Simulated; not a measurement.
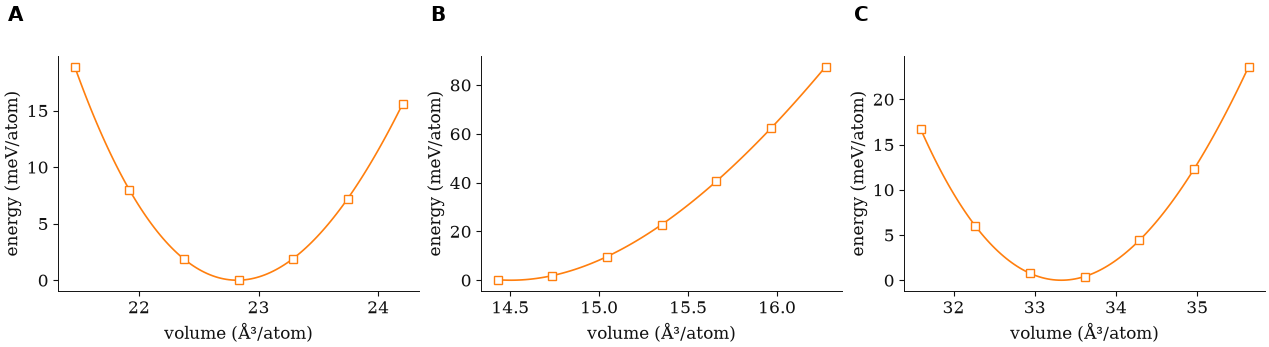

Each panel shows the energy against volume for one of these solids: Bi, P2/m (No. 10); CuAu, R-3m (No. 166); Ge, P6_3/mmc (No. 194).

Computed with an electronic-structure code: plane-wave DFT, no spin polarisation; energies at scaled volumes of the given cell, shape and fractions fixed, counted from the fit's minimum, third-order Birch-Murnaghan fit. Level: PBEsol.

Which panel belongs to which solid?

A is Ge (energy from 0.03 meV/atom to 18.87 meV/atom, V0 22.82 Å³/atom, B0 66.6 GPa); B is CuAu (energy from 0.19 meV/atom to 87.47 meV/atom, V0 14.5 Å³/atom, B0 167 GPa); C is Bi (energy from 0.41 meV/atom to 23.59 meV/atom, V0 33.33 Å³/atom, B0 53.8 GPa).

For Bi, limits of the calculation: spin-orbit coupling left out, heavy elements; shape and atomic fractions are frozen while scaling, which makes layered, chain and framework solids too stiff.

For CuAu, limits of the calculation: spin-orbit coupling left out, heavy elements; shape and atomic fractions are frozen while scaling, which makes layered, chain and framework solids too stiff.

For Ge, limits of the calculation: shape and atomic fractions are frozen while scaling, which makes layered, chain and framework solids too stiff.

Run times: 3 timed runs behind this (PBEsol equation of state; inputs of 2 to 4 atoms) took 32 to 38 s of wall time each, on 1 to 2 threads of Intel Xeon at 2.3 GHz or Intel Xeon at 2.5 GHz (Skylake/Cascade Lake). The hosts were shared, so the times are rough. The program was a development build.
